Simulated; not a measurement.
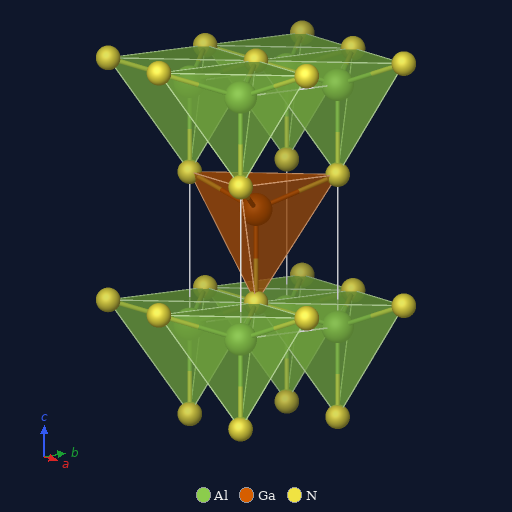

System: interstitial (added H) in AlGaN₂. The picture shows the cell.

Starting cell:
```
CELL_PARAMETERS angstrom
3.17220 0.00000 0.00000
-1.58610 2.74720 0.00000
0.00000 0.00000 5.14280
ATOMIC_POSITIONS crystal
Al 0.00000 0.00000 0.99930
Ga 0.66667 0.33333 0.49730
N 0.66667 0.33333 0.11170
N 0.00000 0.00000 0.62820
```

Method: charge states of a point defect in a periodic supercell, each relaxed, energies over the elements' standard states with the Fermi level at the host's valence band top, point-charge and potential alignment terms added, no band filling term, levels over that top; plane waves with PAW datasets; energies extrapolated to zero smearing. Level: PBE, allowed.

| setting | value |
| --- | --- |
| host atoms in supercell | 36 |
| wave cutoff | 420 eV |
| k mesh | 2×2×2 |
| occupations | Gaussian |
| smearing width | 0.01 eV |
| k shift | (0.5, 0.5, 0.5) (mesh steps) |
| start displacement | 0 Å |
| defect kind | interstitial |
| added element | H |
| defect place | (0.25, 0.625, 0.8333) (fraction of the host cell vector) |
| host gap | 2.687 eV |
| static dielectric xx yy zz | (9.31, 9.31, 10.51) |

Describe the result: the formation energy of each charge state against the Fermi level.

The stable charge changes at 1.57 eV (+1/−1) above the valence band top. Of the charges run, the lowest is +1 at the valence band top, +1 at mid-gap and −1 at the conduction band bottom, 2.69 eV higher. Charge 0 is never the lowest although its neighbours on both sides are, a negative-U behaviour. With the Fermi level at mid-gap the formation energy is 2.2 eV against the elements' standard states.

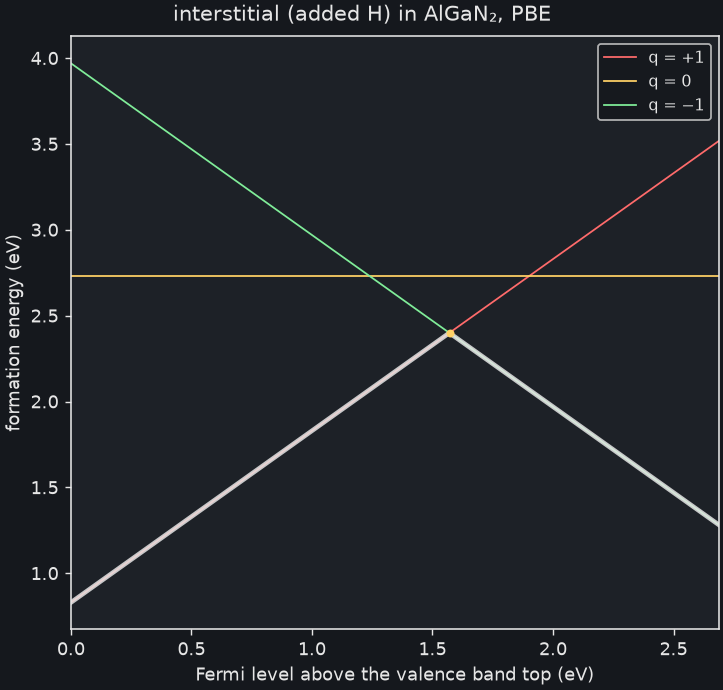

The thick line follows the lowest charge state; the axis spans the host's computed gap.

Keep in mind: charged cell in a neutralising background; coarse k mesh; small supercell; symmetry that the supercell leaves at the site kept.

Wall time of the runs: PBE single point (36 atoms), 8.2 s; PBE relaxation (3 runs, 37 atoms), 61 s to 2.4 min each. They ran on 4 threads of Arm Neoverse V1. Launch command: `dft run input.yaml --threads 4 --pin off --max-ram 6144MiB --backend cpu --events-out ev --progress --plain --runs-dir out`. The times give a sense of scale, and aren't a controlled comparison. The machines were shared, and the program was a development build.
